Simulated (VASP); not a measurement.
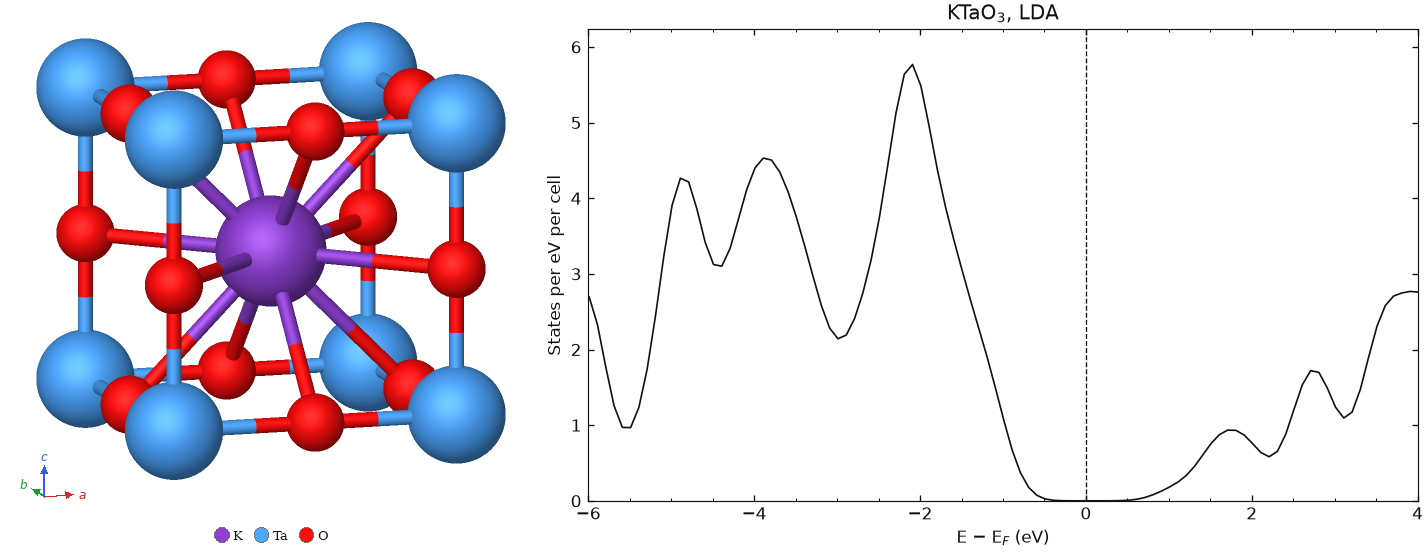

Describe the figure.

Density of states of cubic perovskite-type KTaO₃, space group Pm-3m, 5 atoms in the cell (cubic a = 3.989 Å), beside the structure. Computed with VASP 6.6.1: LDA, VASP PAW LDA potentials, release 64 (K_sv, Ta_pv, O), no spin polarisation, no spin-orbit coupling, 8×8×8 k mesh, 520 eV cutoff. Energies are counted from the Fermi level, put mid-gap where there is a gap. The DOS curve is built from the levels of the k mesh with Gaussians 0.55 eV wide, which also blur the band edges; ripples of that width can come from the mesh.

There is a gap; over the k points computed it is 2.02 eV (indirect; the smallest direct gap on the k mesh is 2.65 eV). Within the window shown, the tallest peak of the filled states lies 1.1 eV under the valence-band top, at about 5.8 states per eV and cell.

Spin-orbit coupling is left out, which matters for Ta. LDA, GGA and most meta-GGA functionals understate gaps. The cell is at −5 GPa in this functional.

The LDA band structure behind this (5 atoms in its input) needed 61 s (wall time) on 2 MPI ranks of Intel Xeon Platinum 8559C (Emerald Rapids). Launch command: `mpirun -np 2 vasp_std > vasp.out`. The host was shared with other jobs, which can slow a run.
